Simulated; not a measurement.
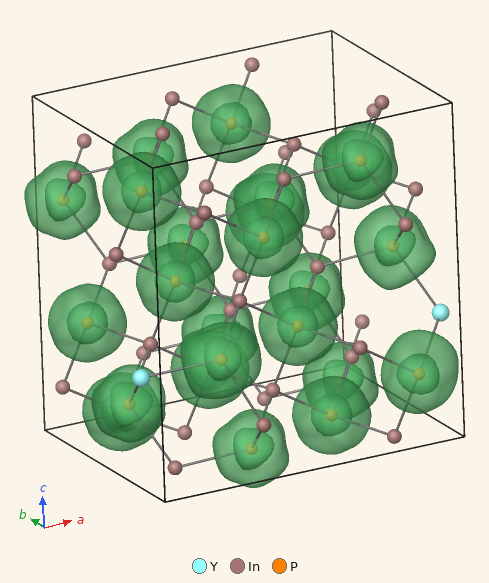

*YIn₂₃P₂₄ (cell with a defect). Isosurface of the electron localisation function at 0.7 (green), seen slightly off an axis. Core shells and regions of very low density are left out. Sticks mark near contacts.*

These are results of an electronic-structure code, DFT PBE, scalar-relativistic, plane waves, PAW, not measurements.

Core electrons are frozen (PAW), and the valence fields are smoothed inside the atomic spheres.

**Describe the localisation domains.**

At this value the surface marks out 24 regions wrapped around P (the valence shell of each), counted in one cell of 48 atoms. Any copies at cell faces, edges or corners count once.

Values along the shortest contacts:
In–P (2.56 Å): the ELF peaks at about 0.90 in the valence shell of P, 0.9 Å from its nucleus, and is about 0.55 at the midpoint. Y–P (2.69 Å): the ELF peaks at about 0.95 in the valence shell of P, 0.9 Å from its nucleus, and is about 0.50 at the midpoint.

**Does the calculation make it a metal, or give it a gap?**

It is gapped, with a Kohn–Sham gap of 1.6 eV on the k-point mesh, an upper bound to the gap of this method.

Time and hardware: a run of the PBE relaxation behind this (48 atoms in its input) took 3.7 min of wall time on 4 threads of Arm Neoverse V1, with a peak memory of 3.2 GiB. Command: `dft run input.yaml --threads 4 --pin off --max-ram 6144MiB --backend cpu --events-out ev --progress --plain --runs-dir out`. The host was shared with other jobs. The program was a development build.
